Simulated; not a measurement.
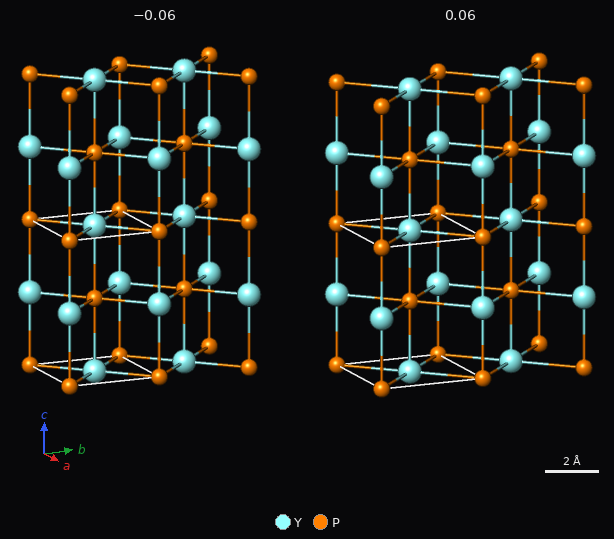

Solid YP (set up in Fm-3m), under biaxial strain in the a–b plane (c relaxed, atoms fixed by symmetry), with energies (extrapolated to zero smearing) counted from the relaxed crystal, which is the row at zero; the cubic crystal is set up in a tetragonal cell with a = a(cubic)/√2 and c = a(cubic). The picture shows the first and the last member. A ball-and-stick model of the cell of the calculation, repeated 1 × 2 × 2 with one cell outlined, seen slightly off an axis.

Computed with an electronic-structure code: DFT PBEsol, scalar-relativistic, plane waves, PAW. (plane-wave cutoff 420 eV; k-point mesh 10 × 10 × 8; occupations gaussian; smearing width 0.1 eV; no spin polarisation; force threshold 0.008 eV/Å)

```tsv
strain	energy (meV/atom)	a (Å)	c (Å)
−0.06	147.62	3.724	5.687
−0.04	?	?	?
−0.02	14.44	3.883	5.630
0.0	0.00	3.962	5.603
0.02	12.11	4.041	5.575
0.04	45.61	4.121	5.549
0.06	96.03	4.200	5.524
```

> One row is withheld. What does the calculation give there?

A parabola through three neighbouring rows (−0.06, −0.02, 0.0) gives, with Lagrange weights, (0.3333)(147.62) + (1.0000)(14.44) + (−0.3333)(0.00) = 63.64 meV/atom. The calculation gives 61.33 meV/atom (a = 3.804 Å, c = 5.659 Å). The estimate is 2.31 meV/atom too high. From the first member to the last: P–Y 2.634 → 2.970 Å, P–Y 2.844 → 2.762 Å.

The whole series:

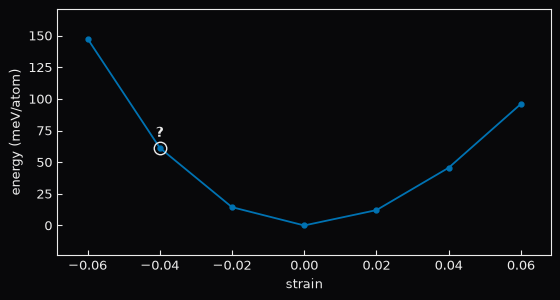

Wall-clock times with 4 atoms in the input, where recorded: PBEsol single point, 11 s; PBEsol cell relaxation (6 runs), 59 to 91 s each. They ran on one thread (processor not recorded). Launch command: `dft run input.yaml --threads 1 --pin off --max-ram 1331MiB --backend cpu --events-out ev --progress --plain --runs-dir out`. The times give a sense of scale, and aren't a controlled comparison. The program was a development build.
